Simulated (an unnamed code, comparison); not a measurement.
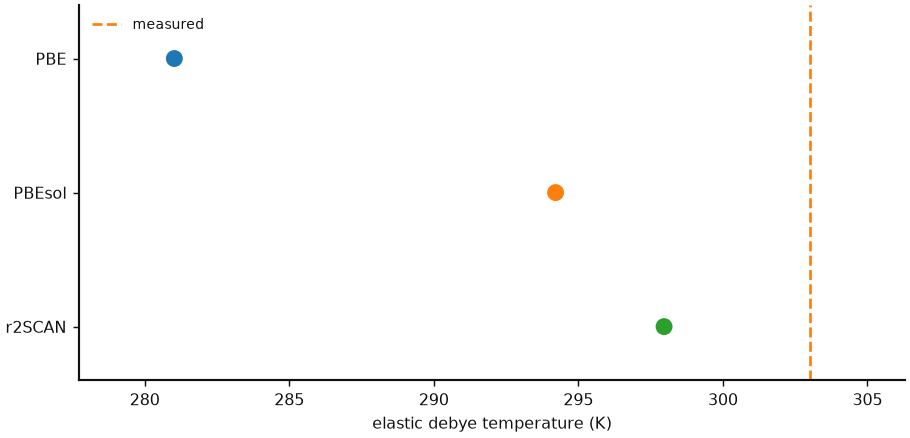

Figure. Elastic Debye temperature by several levels of theory beside the measured value for LaIrGe₃ (tetragonal BaNiSn3-type), space group I4mm (No. 107).

The measurement: heat capacity; arc-melted polycrystal.

Settings: PBE: 420 eV, k mesh 12×12×12, own relaxed cell; PBEsol: 420 eV, k mesh 12×12×12, own relaxed cell; r2SCAN: 500 eV, k mesh 12×12×12, own relaxed cell.

Where a cell is printed it is the start; the values come from the cell relaxed at the level named.

The measured value is 303 K. Nearest: r2SCAN. From nearest to farthest: r2SCAN 298.0 (−1.7 %); PBEsol 294.2 (−2.9 %); PBE 281.0 (−7.3 %) (values in K). All levels lie below the measurement.

Method: density functional and related methods for the ideal system with static nuclei, beside a published experiment (unnamed code).

Starting cell:
```xyz
5
Lattice="-2.2236 2.2236 5.0518 2.2236 -2.2236 5.0518 2.2236 2.2236 -5.0518" Properties=species:S:1:pos:R:3 pbc="T T T"
La    0.0000    0.0000    5.8452
Ge    2.2236    0.0000    3.4618
Ge    0.0000    2.2236    3.4618
Ge    0.0000    0.0000    0.0049
Ir    0.0000    0.0000    2.4124
```

Note: about the measurement: polycrystalline arc-melted sample; derived from the low-temperature T^3 coefficient; about the measurement and the calculation: same quantity: the low-temperature T³ heat capacity is set by the acoustic sound velocities that give the elastic Debye temperature, here static and for an ideal crystal; runs made as convergence tests (coarser mesh, lower cutoff, thinner slab) are left out here.

Notes kept with the whole set of runs made for this paper; some concern runs or levels that aren't shown here:
- The PBE, cutoff lowered to 240 eV energy-volume fit is poor and is not used.
- The PBE, cutoff lowered to 240 eV run 'elastic' ended as timeout.
- The levels marked 'coarse k mesh' or 'cutoff lowered' are unconverged on purpose, to show what the saving costs.

Wall times with 5 atoms in the input, where recorded: r2SCAN cell relaxation, 73 s on 4 threads; PBEsol cell relaxation, 2.9 min on 2 threads; PBE cell relaxation (3 runs), 36 s to 7.7 min each on 1 to 2 threads; r2SCAN elastic-constant run, 18 min on 4 threads; PBE elastic-constant run (2 runs), 7.2 to 48 min each on 1 to 2 threads; PBEsol elastic-constant run, 43 min on 2 threads. They ran on various AMD EPYC, Arm Neoverse and Intel Xeon processors. The times give a sense of scale, and aren't a controlled comparison. The hosts were shared, so the times are rough. The unnamed code was a development build.
